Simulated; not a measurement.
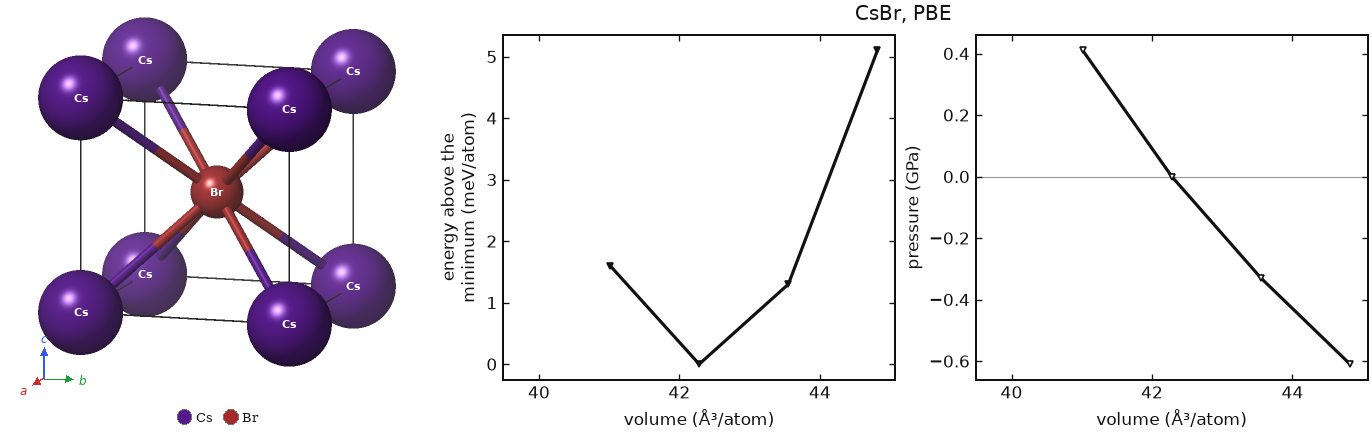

Plotted: energy above the minimum and pressure against volume for CsBr, space group Pm-3m (No. 221). The conventional cell is drawn beside the plot.

Cell as given: a = 4.389 Å, b = 4.389 Å, c = 4.389 Å, α = 90.00°, β = 90.00°, γ = 90.00°; 2 atoms.

How it was computed, with an electronic-structure code: third-order Birch-Murnaghan fit to density functional energies at scaled volumes of the given relaxed cell, shape and atoms relaxed at each volume (as far as symmetry leaves them free); energies count from the fitted minimum; plane waves with PAW datasets, Γ-centred k mesh. Level: PBE, no spin polarisation.

- wave cutoff: 420 eV
- k mesh: 6×6×6
- occupations: Gaussian
- smearing width: 0.02 eV

The point at volume 39.745 Å³/atom is left out of the plot. What does the calculation give there?

```json
{"volume (Å³/atom)": "39.745", "energy above the minimum (meV/atom)": "6.7", "pressure (GPa)": "0.89"}
```

Wall-clock times with 2 atoms in the input, where recorded: PBE single point (4 runs), 1.5 to 2.1 s each; PBE cell relaxation, 8.3 s. They ran on one thread of Arm Neoverse V1. Each time covers all that its run computed. The hosts were shared with other jobs. The program was a development build.
